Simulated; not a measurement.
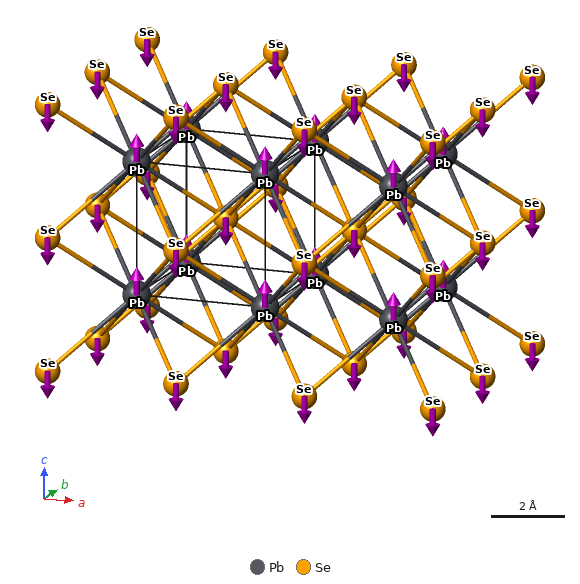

A symmetric starting cell of PbSe. The purple arrows show how the atoms are displaced (without the part that the change of the cell carries along), magnified 3 times. Besides, the cell is strained by +5.2 % along c and −3.8 % across it (volume −2.7 %). A ball-and-stick model of the cell of the calculation, repeated 2 × 1 × 1 with one cell outlined, seen slightly off an axis.

Computed with an electronic-structure code, DFT PBE, scalar-relativistic, plane waves, PAW. (plane-wave cutoff 420 eV; k-point mesh 10 × 10 × 10; occupations gaussian; smearing width 0.1 eV; no spin polarisation)

How are the atoms displaced, and what does the calculation give?

Atoms are displaced by 0.26 Å relative to the cell: Pb 0.26 Å along +c, Se 0.26 Å along −c. No relaxation follows. The starting cell wasn't computed here and needn't be at equilibrium, so the pressure needn't be due to the change alone. The pressure is 5.4 GPa (not all of it need come from the change, since the unchanged cell can be under pressure at this level too). The principal stresses (compression positive) are 3.0 GPa along c and 6.5 GPa across it. The largest forces, 0.22 eV/Å, act on Pb and Se; on the Pb atom it points along −c. The forces point straight back along the displacements (cosine −1.00). Near-neighbour distances before and after: Pb–Se 3.277 → 2.961 to 3.599 Å. The space group (tolerance 0.01 Å) goes from Pm-3m (No. 221) to P4mm (No. 99).

Timing: the PBE single point behind this (2 atoms in its input) took 20 s of wall time on one thread (processor not recorded). Launch command: `dft run input.yaml --threads 1 --pin off --max-ram 1331MiB --backend cpu --events-out ev --progress --plain --runs-dir out`. The program was a development build.
